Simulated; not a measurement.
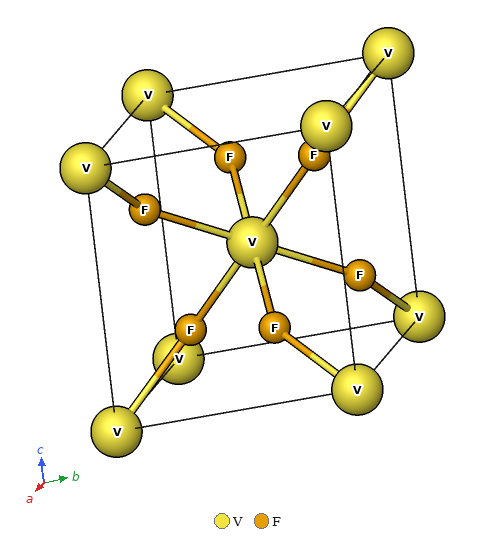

The figure gives a ball-and-stick picture of the atoms, viewed slightly off an axis. The edges of the cell (the run's own, in a reduced setting) are marked.

```xyz
8
Lattice="5.1834 0.0000 0.0000 2.5917 -4.4889 0.0000 2.5917 -1.4963 -4.4927" Properties=species:S:1:pos:R:3 pbc="T T T"
V     0.0000    0.0000    0.0000
V     5.1834   -2.9926   -2.2463
F     4.6656   -1.4963   -1.1232
F     4.1464   -4.1892   -1.1232
F     6.7381   -3.2923   -1.1232
F     5.7012   -4.4889   -3.3695
F     6.2203   -1.7960   -3.3695
F     3.6286   -2.6929   -3.3695
```

Level of theory and settings: DFT, PAW plane waves, r2SCAN, 500 eV cutoff, k-points about 0.30 Å⁻¹ apart, Fermi-Dirac smearing of 0.1 eV, collinear spins.

What magnetic order and moments does the run give?

Answer. In the lowest state found: ferromagnetic (within this cell). Site moments: 2 V +1.6 μB. The net spin moment of the whole cell is 4.0 μB, including what lies between the atoms and on sites without an arrow.

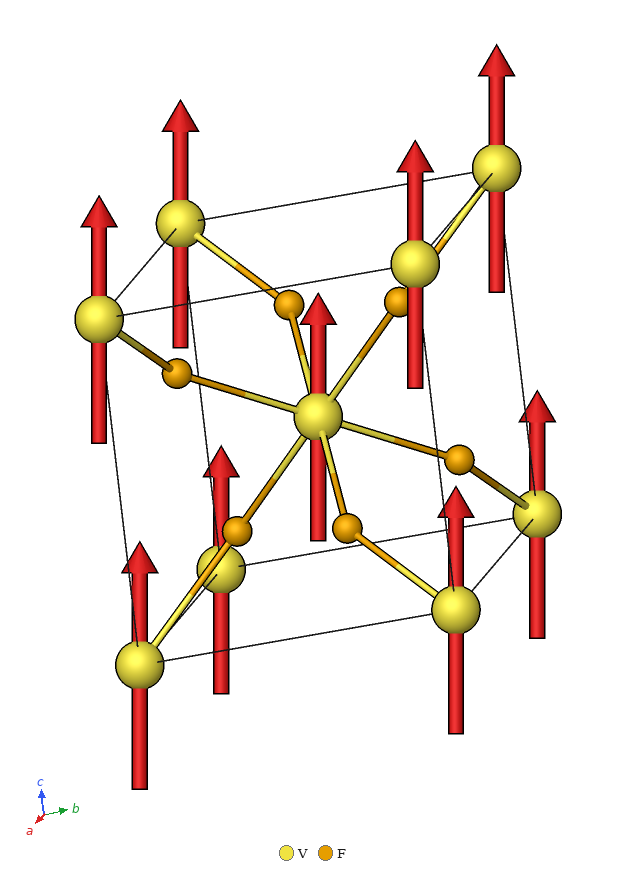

Arrows are the site magnetic moments above 0.25 μB (those induced on non-metal atoms are left out); longer means larger, and red and blue are up and down (without spin-orbit coupling the axis itself is arbitrary).

Where the cell comes from: a structure as deposited in the Crystallography Open Database, scaled to 100.9 % of the listed volume. No relaxation was applied. A calculation with the program used it as input.

Timing: the run behind this (8 atoms in its input) took 5.5 min of wall time on one thread (processor not recorded). The program was a development build.
